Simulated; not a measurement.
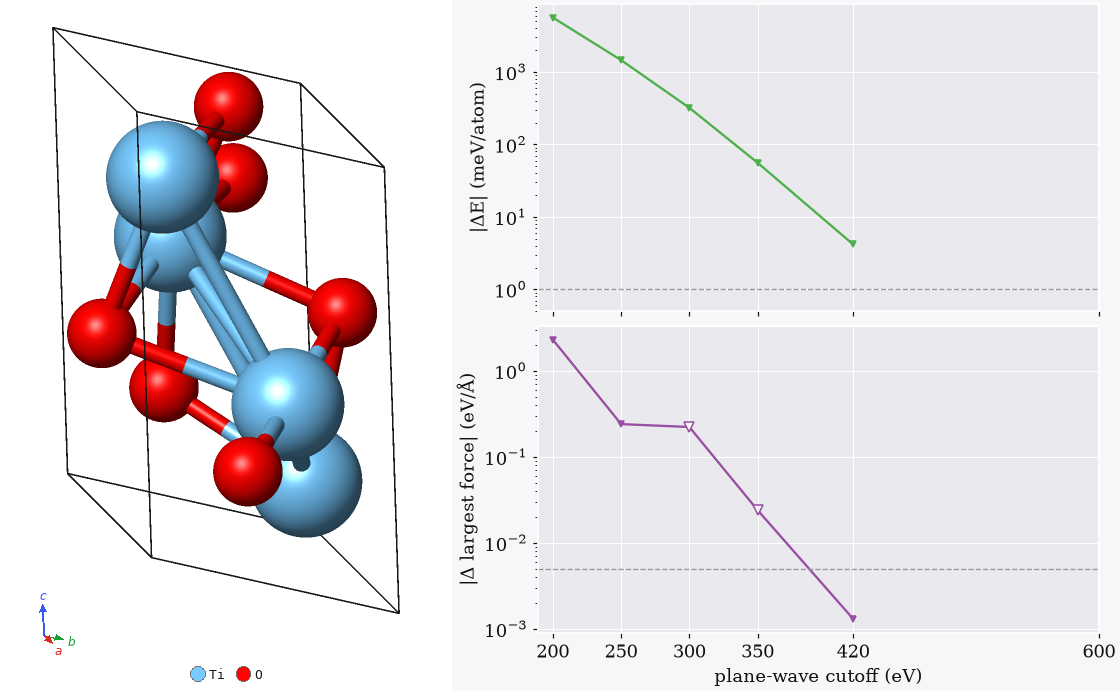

Beside the plot: the structure.

Scan of the plane-wave cutoff (density cutoff scaled with it).
- system: Ti4O5 (P1, 9 atoms in the cell)
- method: DFT PBE, scalar-relativistic, plane waves, PAW; 8×8×6 k-mesh, Gaussian smearing of 0.1 eV
ΔE is the free energy less its value at the largest setting, 600 eV.
Dashed lines or grey bands mark the tolerance: 1 meV/atom and 0.005 eV/Å.
On logarithmic panels, open markers lie below the reference value and filled ones above.
The atoms sit off their equilibrium sites.

Q: From which setting is the free energy converged to 1 meV/atom?

A: The free energy at the last setting but one, 420 eV, is still more than 1 meV/atom from the largest setting's value, so the scan doesn't show it converged. It is off by 5700 meV/atom at 200 eV, 320 meV/atom at 300 eV and 4.2 meV/atom at 420 eV (always above it). The smaller bases give higher energies, which fall towards the limit as the basis grows.

Q: And the largest force, to 0.005 eV/Å?

A: The largest force is within 0.005 eV/Å of the largest setting's value from 420 eV on. It is off by 2.3 eV/Å at 200 eV, 0.22 eV/Å at 300 eV and 0.024 eV/Å at 350 eV.

Run times: 6 timed runs behind this (PBE single point; inputs of 9 atoms) needed 17 to 61 s of wall time each (median 26 s), on 2 threads of Intel Xeon at 2.7 GHz. Launch command: `dft run input.yaml --threads 2 --pin off --max-ram 5120MiB --backend cpu --events-out ev --progress --plain --runs-dir out`. The hosts were shared, so the times are rough. The program was a development build.
